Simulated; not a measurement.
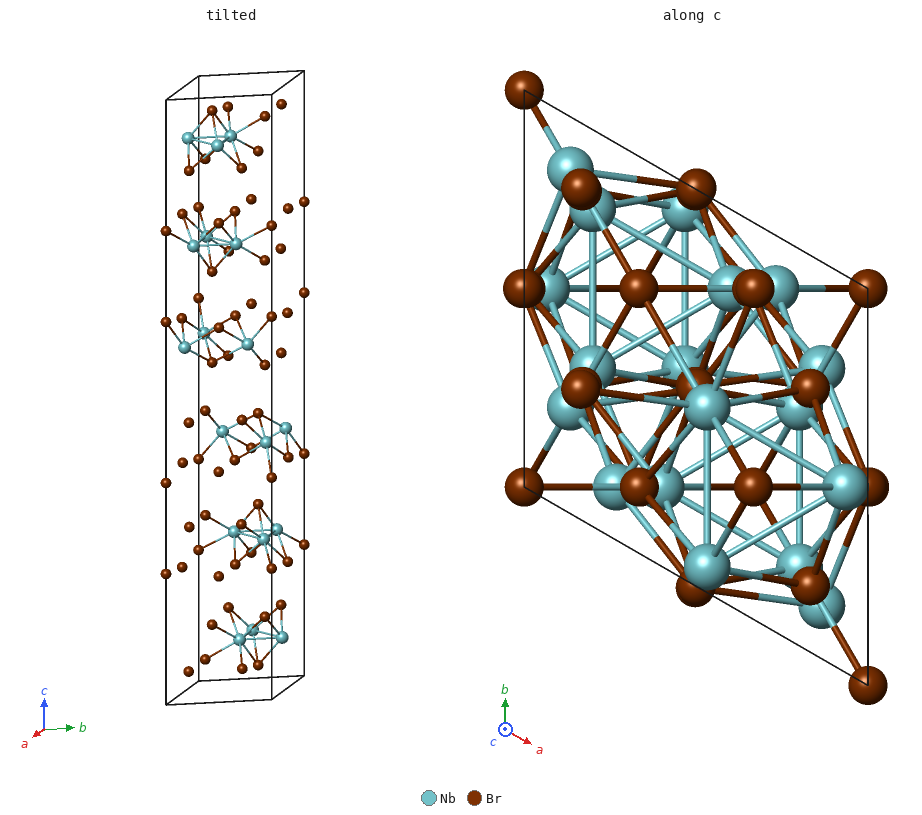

The crystal in a ball-and-stick representation, seen slightly off an axis and along the c axis. The conventional unit cell is outlined; an atom on or near a face, edge or corner is repeated at each equivalent position.

Pairs joined by sticks: Br–Nb up to 3.35 Å, Nb–Nb up to 3.02 Å (cut-off distances).

The composition is Nb$_{3}$Br$_{8}$.

### What is Nb bonded to?

Six Br and two Nb.

### Does the bonding give isolated units, chains, sheets or a framework?

The contacts within bonding distance build Nb3Br8 layers parallel to (001).

The initial geometry was a structure listed in the Materials Project. Earlier steps of the study may have refined or changed the cell and positions. It went into a calculation with the program.

The PBE single point behind this (22 atoms in its input) took 6.2 s on 4 threads of Arm Neoverse V2, with a peak memory of 1.8 GiB. The host was shared, and the program was a development build.
